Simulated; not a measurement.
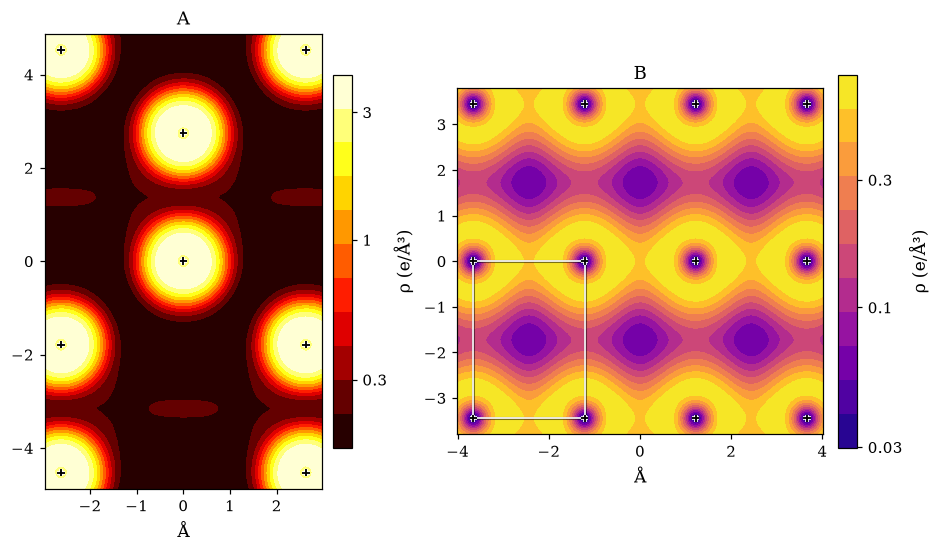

The valence pseudo-density of 2 systems, each on a plane through atoms (crosses mark nuclei in the plane).

All numbers below come from an electronic-structure code, DFT r2SCAN, scalar-relativistic, plane waves, PAW.

System 1: P, the (110) plane of the conventional cell. Space group Pm-3m; computed without spin polarisation.

```
CELL_PARAMETERS angstrom
2.43735 0.00000 0.00000
0.00000 2.43735 0.00000
0.00000 0.00000 2.43735
ATOMIC_POSITIONS crystal
P 0.00000 0.00000 0.00000
```

System 2: Zr₂Ga, the (110) plane of the conventional cell. Space group I4/mcm; changed on purpose from its base cell (volume × 0.88, shape and atoms relaxed); computed pressure about 18 GPa in this cell.

```
CELL_PARAMETERS angstrom
6.40173 0.00000 0.00000
0.00000 6.40173 0.00000
0.00000 0.00000 5.24307
ATOMIC_POSITIONS crystal
Zr 0.65139 0.15139 0.00000
Zr 0.15139 0.65139 0.50000
Zr 0.34861 0.15139 0.50000
Zr 0.84861 0.65139 0.00000
Zr 0.34861 0.84861 0.00000
Zr 0.84861 0.34861 0.50000
Zr 0.15139 0.34861 0.00000
Zr 0.65139 0.84861 0.50000
Ga 0.00000 0.00000 0.75000
Ga 0.50000 0.50000 0.25000
Ga 0.00000 0.00000 0.25000
Ga 0.50000 0.50000 0.75000
```

**Match each panel to its system.**

Panel A is system 2, Zr₂Ga: the plane holds Zr. Zr–Zr (2.74 Å): the density is about 0.23 e/Å³ at the midpoint. Panel B is system 1, P: the plane holds P. P–P (2.44 Å): the density is about 0.53 e/Å³ at the midpoint.

Wall-clock times: r2SCAN cell relaxation, 16 s on one thread of Intel Xeon Platinum 8259CL (Skylake/Cascade Lake); r2SCAN fixed-volume relaxation (6 atoms), 3.3 min on one thread of Arm Neoverse V1. Launch command: `dft run input.yaml --threads 1 --pin off --max-ram 2560MiB --backend cpu --events-out ev --progress --plain --runs-dir out`. This isn't a like-for-like benchmark. The hosts were shared with other jobs. The program was a development build.
